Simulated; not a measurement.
System: Zr2Ir.

Space group I4/mcm. Spin-orbit coupling, left out here, splits and shifts the levels of such heavy elements, by tenths of an eV up to several eV. The cell comes from a database of computed structures, not from a measurement.

```yaml
crystal:
  lattice:
    - [6.50178, 0.00000, 0.00000]
    - [0.00000, 6.50178, 0.00000]
    - [0.00000, 0.00000, 5.79367]
  atoms:
    - { symbol: Zr, position: [0.17397, 0.67397, 0.00000] }
    - { symbol: Zr, position: [0.67397, 0.17397, 0.50000] }
    - { symbol: Zr, position: [0.82603, 0.32603, 0.00000] }
    - { symbol: Zr, position: [0.32603, 0.82603, 0.50000] }
    - { symbol: Zr, position: [0.17397, 0.32603, 0.50000] }
    - { symbol: Zr, position: [0.67397, 0.82603, 0.00000] }
    - { symbol: Zr, position: [0.32603, 0.17397, 0.00000] }
    - { symbol: Zr, position: [0.82603, 0.67397, 0.50000] }
    - { symbol: Ir, position: [0.00000, 0.00000, 0.75000] }
    - { symbol: Ir, position: [0.50000, 0.50000, 0.25000] }
    - { symbol: Ir, position: [0.00000, 0.00000, 0.25000] }
    - { symbol: Ir, position: [0.50000, 0.50000, 0.75000] }
```

The calculation used DFT r2SCAN, scalar-relativistic, plane waves, PAW.

### What makes up the frontier states of this crystal?

The calculation finds no gap at the Fermi level.
The states at the Fermi level: Zr 4d (80 %) and Ir 5d (15 %) by Löwdin projection on a minimal orbital set; in space Zr about 70 % and Ir about 30 %.

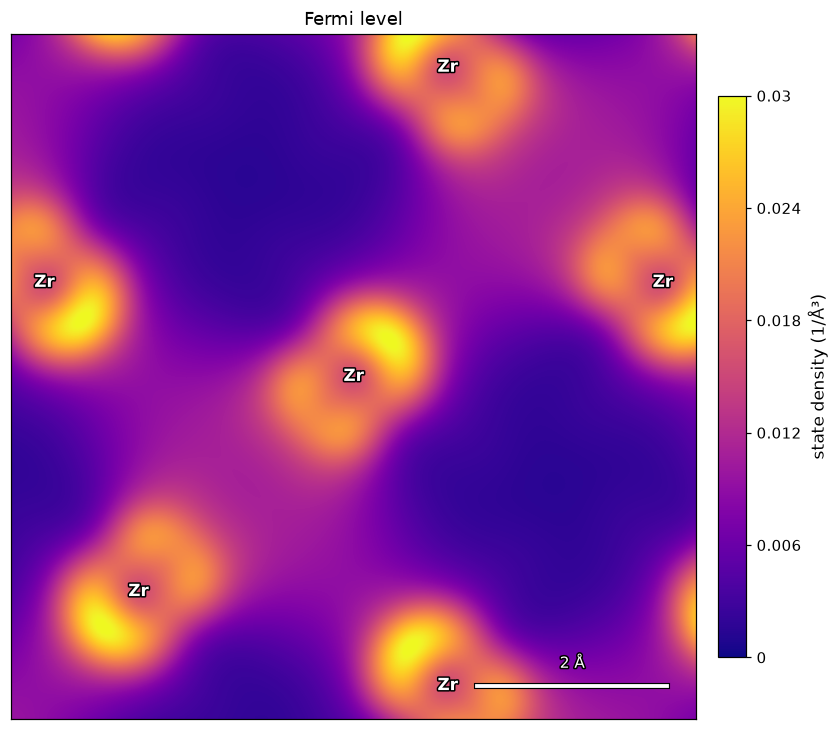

Computed densities of these states (window −0.25 to +0.25 eV about the Fermi level) on the (001) plane of the conventional cell.

Core electrons are frozen (PAW), so the fields are smoothed inside the atomic spheres.

Of two timed runs behind this (inputs of 6 atoms), the shorter took 55 s of wall time and the longer 82 s, on 2 threads of Arm Neoverse N1. Launch command: `dft run input.yaml --threads 2 --pin off --max-ram 4096MiB --backend cpu --events-out ev --progress --plain --runs-dir out`. The hosts were shared, and the program was a development build.
